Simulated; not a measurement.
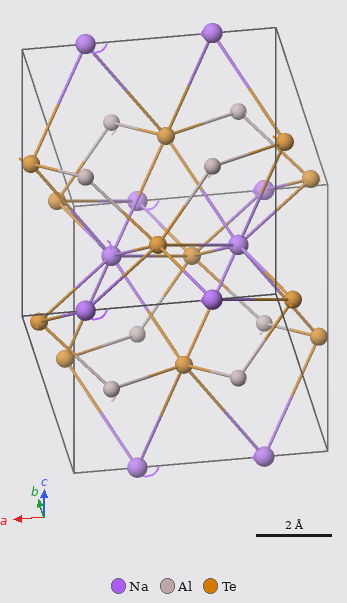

First-principles dynamics of a 16-atom cell of NaAlTe2 (set up in I4/mcm), 78 fs long. Lines trace each atom's path, in the colour of its element; spheres stand at the starting positions. Seen from a free direction in the simulation cell.

These are results of DFT PBEsol, scalar-relativistic, plane waves, PAW, not measurements. Set-up: plane-wave cutoff 420 eV; k-point mesh 2 × 2 × 2; Fermi-Dirac smearing 0.103 eV; volume 1.04 times that of the reference cell; Langevin thermostat (NVT); set temperature 1200 K; time step 3 fs; friction 0.02 per fs.

### Describe the motion.

In the second half of the run the atoms are, in the root-mean-square, this far from where they began (common drift taken out): Na 0.36 Å, Te 0.25 Å, Al 0.23 Å. The run lasts only 78 fs, too short to tell vibration from diffusion.

The run took roughly 5 core-minutes on a shared host.
